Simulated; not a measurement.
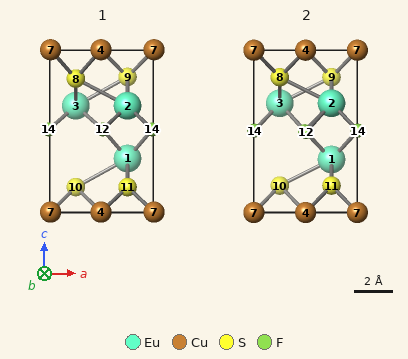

Two geometries of a defect cell of composition Eu3Cu4S4F4, drawn at one scale. One is the start of a relaxation, the other its converged end. Style: ball-and-stick. Shown: the cell of the calculation, along the b axis.

Theory: DFT PBEsol+U, scalar-relativistic, plane waves, PAW. Set-up: plane-wave cutoff 420 eV; k-point mesh 3 × 3 × 2; occupations gaussian; smearing width 0.02 eV; mesh shifted by (0, 0, 0.5); U Eu 5.0, Cu 7.0 eV; collinear spin; atoms relaxed in a fixed cell; force threshold 0.03 eV/Å; at most 40 steps.

**Which geometry has the lower energy?**

Structure 1 is the relaxed one. Atoms near the defect were shaken at random by about 0.03 Å in each direction, so part of the fall in energy undoes that. The largest moves, 0.16 Å, are those of F atoms. Largest moves by element: F 0.16 Å, Eu 0.13 Å, S 0.08 Å, Cu 0.06 Å. The lattice vectors keep their values. Near-neighbour distances that change, for instance: Eu–F 2.490 → 2.321 Å, Eu–F 2.468 → 2.321 Å, Eu–F 2.438 → 2.321 Å, Eu–F 2.419 → 2.319 Å. Bond angles that change, for instance: Eu–F–Eu 103.7° → 113.9°, Eu–F–Eu 105.4° → 113.9°, Eu–F–Eu 106.3° → 113.9°. Over 7 accepted moves (8 points after the start) the energy falls by 0.695 eV per cell of the calculation. Largest force component: 2 eV/Å at the start, 0.00058 eV/Å at the end. 1 step only repeated the SCF at the same geometry. The run may lie on a higher electronic state than the lowest, so the end point isn't shown to be the ground-state structure. Cost: 3.7 min on 8 threads of Intel(R) Xeon(R) 6975P-C (Granite Rapids), on a shared host, peak memory 2.8 GiB.

Limits of the set-up: the k-point mesh may be coarse for a cell with partly filled bands; the periodic images lie only 5.5 Å apart, so the values are limited by the cell's size.
